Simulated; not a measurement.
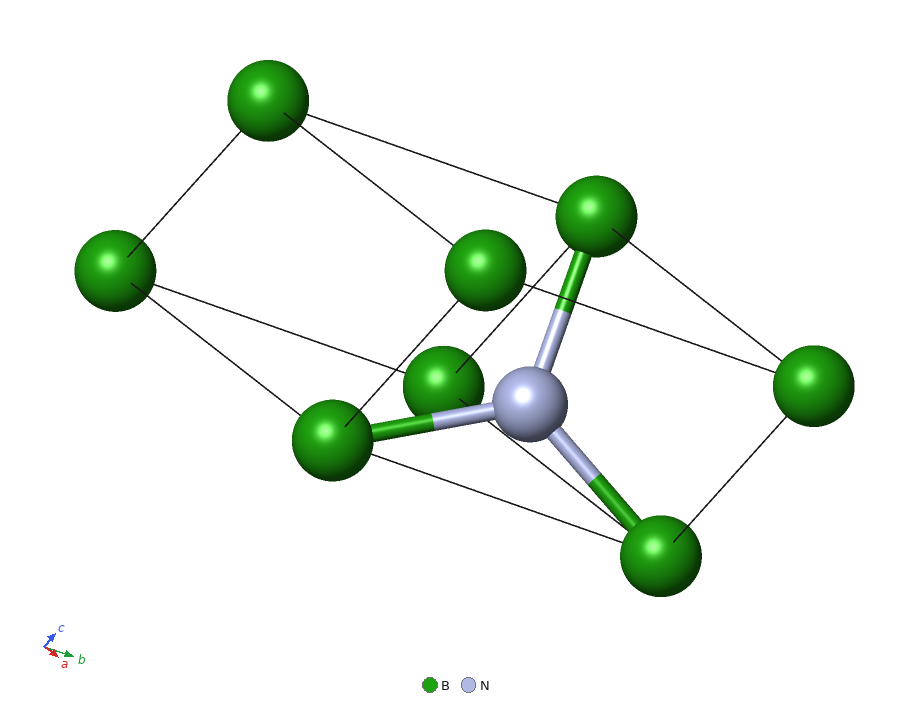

This ball-and-stick model is shown slightly off an axis. The edges of the simulation cell are marked.

Input for the calculation:
```yaml
crystal:
  lattice:
    - [0.0, 3.3394821895, 2.1688319106]
    - [1.2538424675, 0.0, 2.1688319106]
    - [1.2538424675, 3.3394821895, 0.0]
  atoms:
    - { symbol: B, position: [0.0001068737, 0.0001068737, 0.9998931263] }
    - { symbol: "N", position: [0.6665931163, 0.6665931163, 0.3334068837] }
basis:
  ecutwfc: 420
kpoints:
  mp_grid: { grid: [12, 12, 12] }
  band_path:
    path:
      - [[0.0, 0.0, 0.0], [0.5, 0.0, 0.5], [1.0, 0.5, 0.5], [0.5, 0.5, 0.0], [0.0, 0.0, 0.0], [0.0, 0.36879791, 0.36879791]]
      - [[1.0, 0.63120209, 0.63120209], [1.0, 0.5, 0.5]]
      - [[0.5, 0.0, 0.5], [0.5, 0.29831275, 0.79831275]]
      - [[0.5, 0.70168725, 0.20168725], [0.5, 0.5, 0.0]]
    npoints: 14
hamiltonian:
  xc: lda
scf:
  occupations: { method: gaussian, width: 0.02 }
  n_extra_bands: 6
output:
  forces: true
  stress: true
  eigenvalues: true
  populations: true
  dos: { projected: true, de: 0.02, nscf_kmesh: { grid: [18, 18, 18] } }
  bader: true
  write_density: true
  write_potential: true
  elf: true
  volumetric_format: npy
```
Run as:
```sh
dft run input.yaml --threads 1 --pin off --max-ram 2560MiB --backend cpu --events-out ev --progress --plain --runs-dir out
```

Electronic-structure method: DFT LDA, scalar-relativistic, plane waves, PAW. Parameters: a cutoff energy of 420 eV, a 12×12×12 k-point grid, Gaussian smearing of 0.02 eV, no spin polarisation.

Question: State the Bader charges by element.

Answer: B +2.19 e; N -2.19 e.

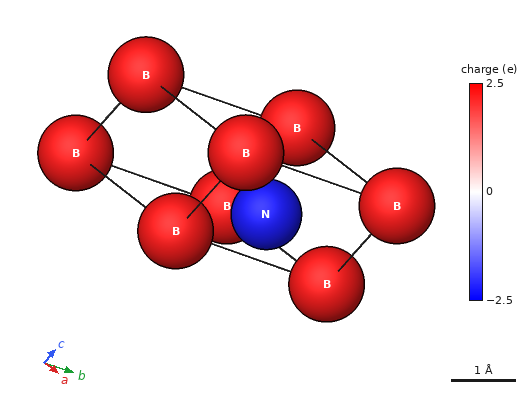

The atoms coloured by those charges.

The initial geometry was a structure listed in the Materials Project. Earlier steps of the study may have refined or changed the cell and positions. It went into a calculation with the program.

At this level of theory the cell isn't at rest (stretched, at -5 GPa), so its distances can differ from those at equilibrium, the more so the softer the solid.

Run time: the LDA single point behind this (2 atoms in its input) took 60 s on one thread of Intel Xeon Platinum 8259CL (Skylake/Cascade Lake), with a peak memory of 0.41 GiB. The host was shared, and the program was a development build.
